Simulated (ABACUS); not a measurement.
**A series of single points on VClO**

System: VClO (6 atoms in the cell).
Method: Kohn-Sham DFT of a periodic cell, PBEsol, PseudoDojo NC SR 0.4.1 PBEsol standard, spin-polarised (ABACUS 3.10.1).

The 7 runs differ only in the geometry, by an even scaling of the cell at fixed fractional positions. The structure derives from an entry of the Crystallography Open Database.

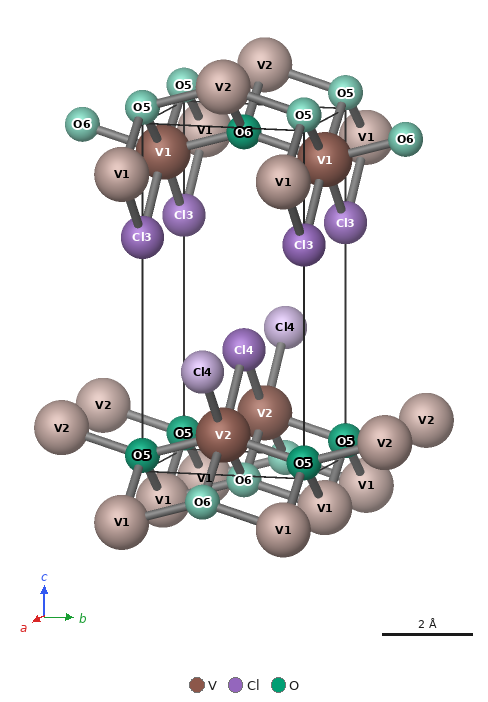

Figure 1. The structure of run 4 (ball-and-stick view of the cell of the calculation, seen slightly off an axis; neighbours outside the cell are drawn fainter; atoms are numbered from 1 in the order of the input). An atom can appear more than once, as a periodic image.

**Input file of run 4**
```
INPUT_PARAMETERS
suffix              VClO
calculation         scf
basis_type          pw
pseudo_dir          ./
symmetry            1
dft_functional      pbesol
ecutwfc             84
pseudo_rcut         7
nspin               2
nbands              34
ks_solver           dav
smearing_method     fd
smearing_sigma      0.00367493
scf_thr             1e-08
scf_nmax            100
mixing_type         broyden
mixing_beta         0.4
cal_force           1
cal_stress          1
kpar                4
```

**File STRU of run 4**
```
ATOMIC_SPECIES
V 50.9415 V.upf
Cl 35.4500 Cl.upf
O 15.9990 O.upf

LATTICE_CONSTANT
1.8897261246

LATTICE_VECTORS
3.3000000000 0.0000000000 0.0000000000
0.0000000000 3.7800000000 0.0000000000
0.0000000000 0.0000000000 7.9100000000

ATOMIC_POSITIONS
Direct

V
0.0
2
0.5000000000 0.0000000000 0.8852000000 1 1 1 mag 2
0.0000000000 0.5000000000 0.1148000000 1 1 1 mag 2

Cl
0.0
2
0.0000000000 0.0000000000 0.6721000000 1 1 1 mag 0
0.5000000000 0.5000000000 0.3279000000 1 1 1 mag 0

O
0.0
2
0.0000000000 0.0000000000 0.0458000000 1 1 1 mag 0
0.5000000000 0.5000000000 0.9542000000 1 1 1 mag 0
```

**File KPT of run 4**
```
K_POINTS
0
Gamma
8 7 4 0 0 0
```

Command:
```bash
OMP_NUM_THREADS=1 mpirun -np 4 abacus > log
```

Run 2 differs from it as follows:
```diff
-3.3000000000 0.0000000000 0.0000000000
-0.0000000000 3.7800000000 0.0000000000
-0.0000000000 0.0000000000 7.9100000000
+3.2553999381 0.0000000000 0.0000000000
+0.0000000000 3.7289126564 0.0000000000
+0.0000000000 0.0000000000 7.8030950032
```

**Results, with one run withheld**

```tsv
run	volume per atom (Å³)	free energy per atom, from the lowest run given (meV)	pressure (GPa)
1	15.458	7.65	4.58
2	15.787	?	?
3	16.116	0.00	−0.70
4	16.445	3.74	−2.94
5	16.774	11.82	−4.94
6	17.103	23.81	−6.74
7	17.432	39.27	−8.34
```

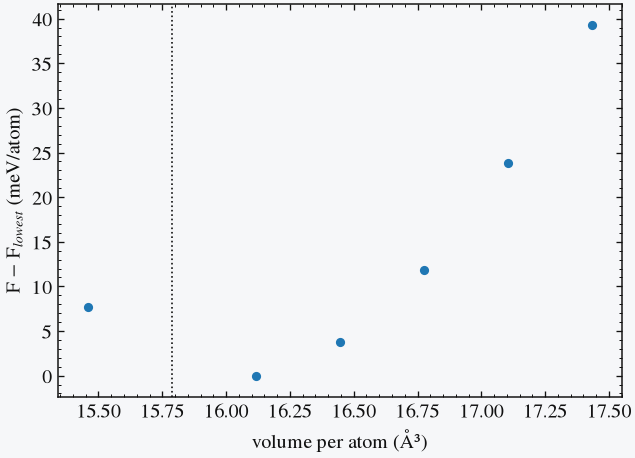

Figure 2. Free energy per atom of the runs given; the dotted line marks run 2.

Estimate the energy of run 2 from the others.

A cubic polynomial in V^(−2/3) (the Birch–Murnaghan form), fitted to the 6 runs given, misses them by at most 0.01 meV per atom. With x = V^(−2/3) − 0.15409 Å⁻², it reads F = 5.4847 − 3488.2 x + 5.328e+05 x² + 6.651e+05 x³ (meV per atom). At run 2 it gives 1.11 meV per atom, and the run itself gives 1.11. The slope of the fit gives a pressure −dF/dV of 1.81 GPa there, and the run prints 1.80 GPa. The fit has its minimum at 16.022 Å³ per atom, where V d²F/dV² gives 119 GPa. Cell shape and fractional positions are held, so this is the stiffness under even scaling; the relaxed bulk modulus wasn't computed and can be far lower in a crystal of layers, chains or molecules like this one.

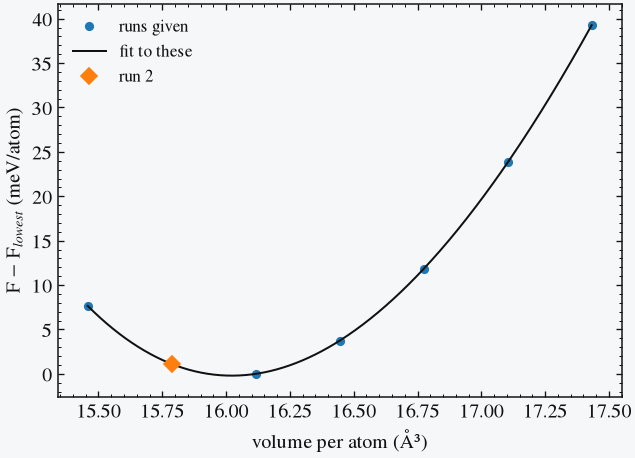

Figure 3. The fit and the withheld run.

**Some lines of the output (run 2)**
```
[...]
 E_Fermi        0.5938631008         8.0799220028
 E_Fermi        0.5970690117         8.1235406584
 E_Fermi        0.5970512461         8.1232989456
 E_Fermi        0.5975834509         8.1305399623
 E_Fermi        0.5977428927         8.1327092792
 E_Fermi        0.5977308313         8.1325451762
 E_Fermi        0.5977565472         8.1328950591
 E_Fermi        0.5977777837         8.1331839963
 E_KS(sigma->0) -426.7463174681      -5806.1815180824
 E_Fermi        0.5977812230         8.1332307905
 final etot is -5806.2040399 eV
 EFERMI = 8.1332307905 eV
 TOTAL-PRESSURE: 17.964680 KBAR
 !FINAL_ETOT_IS -5806.2040399214538411 eV
```

Time and hardware: 7 timed runs behind this (PBEsol equation of state; inputs of 6 atoms) needed 2.1 to 2.5 min of wall time each (median 2.4 min), on 4 MPI ranks of Intel Xeon 6975P-C (Granite Rapids). The hosts were shared with other jobs, which can slow a run.
